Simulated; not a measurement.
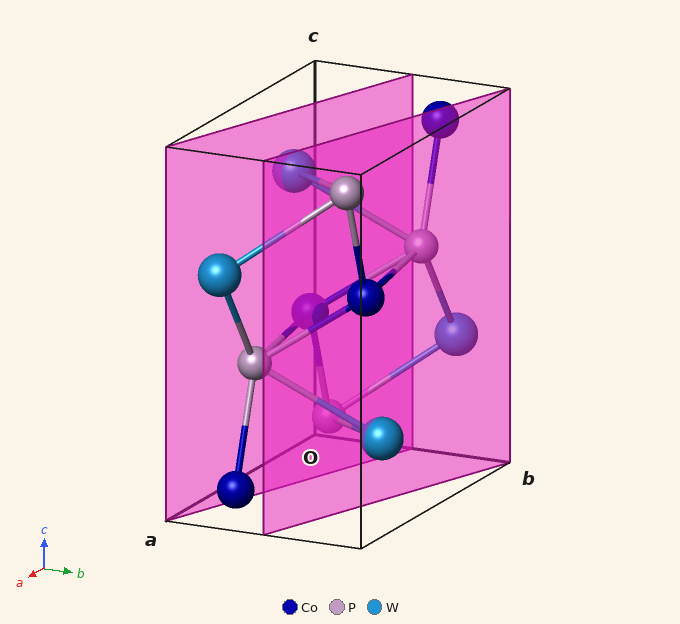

Crystal: CoPW, the input geometry of an electronic-structure calculation (not necessarily at equilibrium). Every member of one family of equally spaced planes, hx + ky + lz = a whole number, that cuts the unit cell is shaded (one member passes through the origin O, touching the cell only at an edge or corner). Geometry calculated from the standardised cell; symmetry tolerance 0.002 Å.

a = 5.785 Å, b = 3.757 Å, c = 6.743 Å, α = 90.00°, β = 90.00°, γ = 90.00°.

> Index the planes.

(1 2 0); the opposite sign names the same planes. The member next to the origin meets the axes a at 1, b at 1/2, c never.

> What is the spacing?

d = 1.786 Å.

> Which atoms of the cell lie in these planes (within 0.03 Å)?

No atom.

Run time: the PBE single point behind this (12 atoms in its input) needed 2.8 min of wall time on 2 threads of Arm Neoverse V2. The host was shared with other jobs. The program was a development build.
